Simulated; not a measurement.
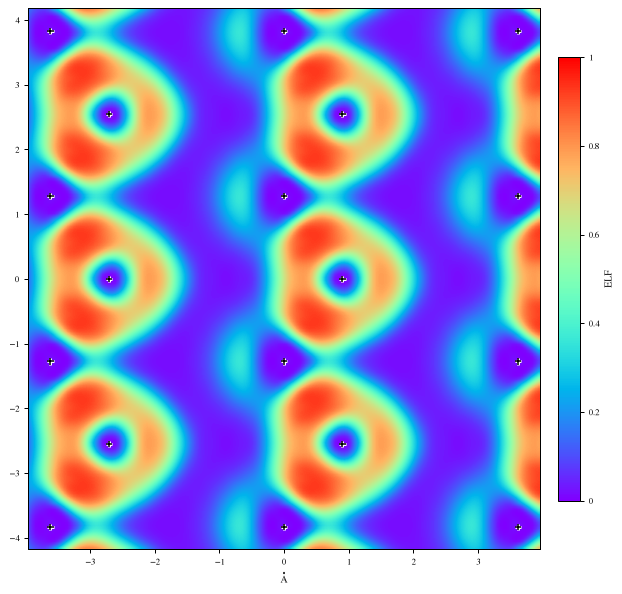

The ELF on a plane through atoms (crosses mark nuclei in the plane).

Method: DFT r2SCAN, scalar-relativistic, plane waves, PAW.

Candidates:
A. Hf, a = 3.54 Å, b = 3.54 Å, c = 3.54 Å, α = 90.00°, β = 90.00°, γ = 90.00°. Space group Im-3m.
B. SrPb, a = 5.11 Å, b = 12.24 Å, c = 4.67 Å, α = 90.00°, β = 90.00°, γ = 90.00°. Space group Cmcm.
C. BN, a = 3.61 Å, b = 2.55 Å, c = 10.21 Å, α = 90.00°, β = 90.00°, γ = 90.00°. Space group F-43m; a cell that goes back to a database of computed crystals (as listed there, or changed since), not necessarily the ambient phase.

> Which candidate gave the map?

Candidate C: BN on the (001) plane of the calculation cell, which holds B and N. B–N (1.56 Å): the ELF peaks at about 0.95 between the atoms; a shared but strongly polarised pair.

Timing: 3 timed runs behind this needed 19 s to 9.1 min of wall time each, on 1 to 2 threads of Arm Neoverse V2. The hosts were shared, so the times are rough. The program was a development build.
